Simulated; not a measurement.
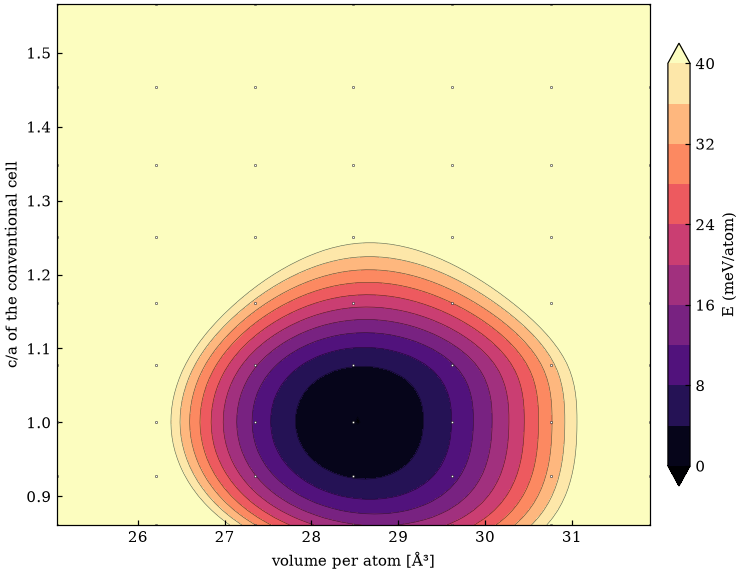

Bi (Im-3m, No. 229; 1 atom in the cell). The energy is mapped over volume and the cell's shape. First axis: volume per atom. Second axis: c/a of the conventional cell. Nothing is relaxed (symmetry fixes all fractional coordinates). Grid: 7 × 9 points. Points are written as (first, second). All energies are given in meV/atom relative to the lowest grid point. Computed with DFT PBEsol+D3(BJ), scalar-relativistic, plane waves, PAW. Settings: cutoff 420 eV, k-mesh 18×18×18, gaussian smearing 0.15 eV, no spin polarisation.

The picture shows filled contours, dots at the grid points, one colour for all values above the top of the scale. Between grid points the surface is interpolated.

Question: Estimate the position of the minimum and the force constants in these coordinates.

Answer: The interpolated minimum is at volume per atom ≈ 28.54 Å³, c/a of the conventional cell ≈ 1.000. The curvatures there are about 0.015 eV/(Å³)² and 1.1 eV, with a cross term of about 0 eV/Å³ (per cell of 1 atoms). Round the minimum the two coordinates are nearly uncoupled.

The run behind this took 14 min of wall time on one thread of Arm Neoverse N1. Launch command: `dft run input.yaml --threads 1 --pin off --max-ram 2048MiB --backend cpu --events-out ev --progress --plain --runs-dir out`. The host was shared, and the program was a development build.
